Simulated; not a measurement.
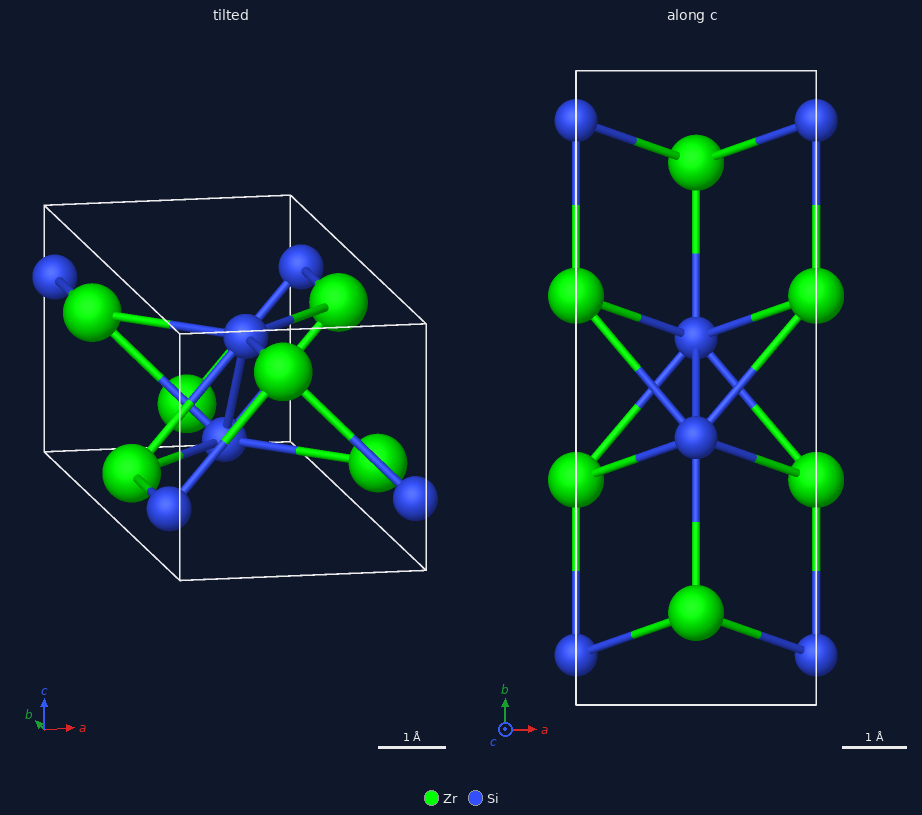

The crystal in a ball-and-stick representation, seen slightly off an axis and along the c axis. The conventional unit cell is drawn as a box.

ZrSi, space group Cmcm (No. 63), a = 3.772 Å, b = 9.961 Å, c = 3.770 Å, α = 90.00°, β = 90.00°, γ = 90.00°. It goes back to a structure as deposited in the Crystallography Open Database. Earlier steps of the study may have refined or changed the cell and positions. A calculation with the program used it as input.

This one geometry was computed with an electronic-structure code (DFT, plane waves, PAW) at four levels of theory: PBE with spin-orbit coupling, LDA, r2SCAN and PBE.

Question: Which level gives the highest pressure at this volume, and what does that say about its equilibrium volume?

Answer: Highest: PBE with spin-orbit coupling (0.0 GPa) and PBE (0.0 GPa), which points to the largest equilibrium volume. Lowest, with the smallest volume: LDA (-6.7 GPa). Levels within 0.5 GPa of each other can't be told apart.

Question: How does the band gap change with the level of theory?

Answer: All levels give a metal.

Question: Collect the results in a table.

Answer:
| level | cutoff (eV) | k-mesh of the run's cell | gap (eV) | pressure (GPa) |
| --- | --- | --- | --- | --- |
| PBE with spin-orbit coupling | 420 | 12×12×12 | metal | 0.0 |
| LDA | 420 | 12×12×12 | metal | -6.7 |
| r2SCAN | 500 | 12×12×12 | metal | -0.7 |
| PBE | 420 | 12×12×12 | metal | 0.0 |

Gaps are taken on the k-mesh or band path of each run.

Wall-clock times with 4 atoms in the input: LDA single point, 2.2 min; PBE single point, 2.3 min; r2SCAN single point, 4.1 min; PBE single point with spin-orbit coupling, 4.2 min. They ran on one thread of Intel Xeon Platinum 8259CL (Skylake/Cascade Lake). Launch command: `dft run input.yaml --threads 1 --pin off --max-ram 2560MiB --backend cpu --events-out ev --progress --plain --runs-dir out`. This isn't a like-for-like benchmark. The hosts were shared, and the program was a development build.
